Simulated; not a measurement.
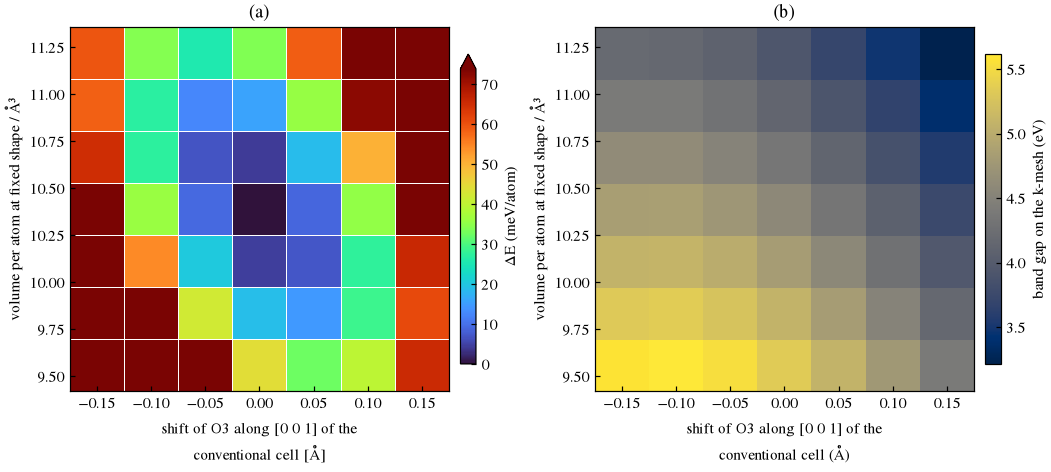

Al₂O₃ (P-6m2, No. 187; 5 atoms in the cell). 
- The energy is mapped over a free internal coordinate and the cell.
- The first coordinate is: shift of O3 along [0 0 1] of the conventional cell, Cartesian (0 0 1), its symmetry partners moved as symmetry demands (measured in the relaxed cell); the second: volume per atom at fixed shape.
- Nothing is relaxed (all other coordinates fixed).
- The scan uses a 7 × 7 grid.
- Points are written as (first, second).
- All energies are given in meV/atom relative to the lowest grid point.
- Level of theory: DFT PBE+D3(BJ), scalar-relativistic, plane waves, PAW. Settings: cutoff 520 eV, k-mesh 9×9×4 in the order of the run's cell vectors, gaussian smearing 0.05 eV, no spin polarisation.

Panel (a) is the energy and panel (b) the computed band gap on the k-mesh on the same grid.

The picture shows one coloured cell a grid point, one colour for all values above the top of the scale.

How does the band gap on the k-mesh vary over the map, and what is it at the lowest grid point?

It runs from 3.21 eV at (0.15 Å, 11.220 Å³) to 5.62 eV at (−0.10 Å, 9.558 Å³). At the lowest grid point, (0.00 Å, 10.389 Å³), it is 4.58 eV.

PAW datasets: the set soft_1.

The run behind this (5 atoms in its input) took 7.4 min of wall time on one thread of Arm Neoverse N1. Launch command: `dft run input.yaml --threads 1 --pin off --max-ram 2048MiB --backend cpu --events-out ev --progress --plain --runs-dir out`. The host was shared, and the program was a development build.
